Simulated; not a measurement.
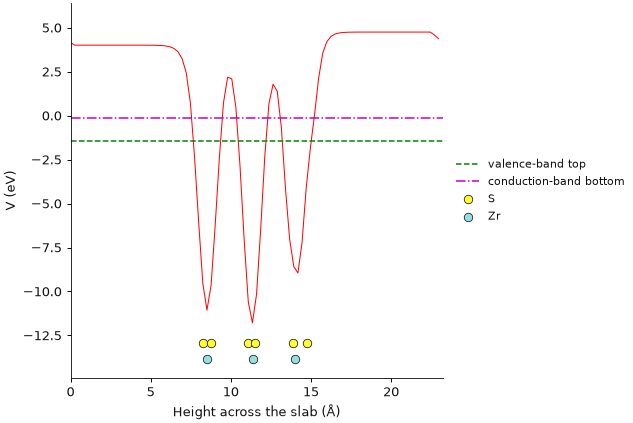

Plane-averaged electrostatic potential energy of an electron across the slab; circles at the bottom mark the heights of the atoms (positions after relaxation).

System: a (011) slab cut from ZrS2 (P-3m1), ended by S planes, 9 atoms in the cell. Starting structure of the relaxation:

```cif
data_structure
_symmetry_space_group_name_H-M 'P 1'
_symmetry_Int_Tables_number 1
_cell_length_a 3.6910
_cell_length_b 7.1242
_cell_length_c 23.2137
_cell_angle_alpha 90.000
_cell_angle_beta 90.000
_cell_angle_gamma 105.013
_cell_volume 589.58
loop_
_atom_site_label
_atom_site_type_symbol
_atom_site_fract_x
_atom_site_fract_y
_atom_site_fract_z
_atom_site_occupancy
S1 S 0.02051 0.04102 0.36616 1
Zr1 Zr 0.39210 0.78421 0.37806 1
S2 S 0.76369 0.52739 0.38996 1
S3 S 0.41262 0.82523 0.48810 1
Zr2 Zr 0.78421 0.56841 0.50000 1
S4 S 0.15580 0.31159 0.51190 1
S5 S 0.80472 0.60944 0.61004 1
Zr3 Zr 0.17631 0.35262 0.62194 1
S6 S 0.54790 0.09580 0.63384 1
```

Level of theory: DFT r2SCAN, scalar-relativistic, plane waves, PAW, no spin polarisation, 8×4×1 k mesh.

Q: What are the ionisation potential and the electron affinity of the slab?

A: From the vacuum level at the right face the ionisation potential is 6.21 eV and the electron affinity 4.86 eV; at the left face they are 5.47 and 4.12 eV. The slab's gap, their difference before rounding, is 1.35 eV.

Q: How thick are slab and vacuum?

A: The outermost atoms are 6.5 Å apart, which leaves 16.7 Å of vacuum in a cell 23.2 Å high.

Q: Do the two faces differ, and what does that say about the slab's dipole?

A: The vacuum level is 0.74 eV higher at the right than at the left, so the slab carries a dipole along its normal; the ramp in the vacuum, at or near the edge of the plot, is the dipole correction that keeps each side flat. Atoms held fixed in the relaxation can make the faces differ, or add to their difference.

Timing: a run of the r2SCAN relaxation behind this (9 atoms in its input) took 4 min of wall time on 4 threads of Intel Xeon Platinum 8259CL (Skylake/Cascade Lake), with a peak memory of 2.2 GiB. Command: `dft run input.yaml --threads 4 --pin off --max-ram 10240MiB --backend cpu --events-out ev --progress --plain --runs-dir out`. The host was shared with other jobs. The program was a development build.
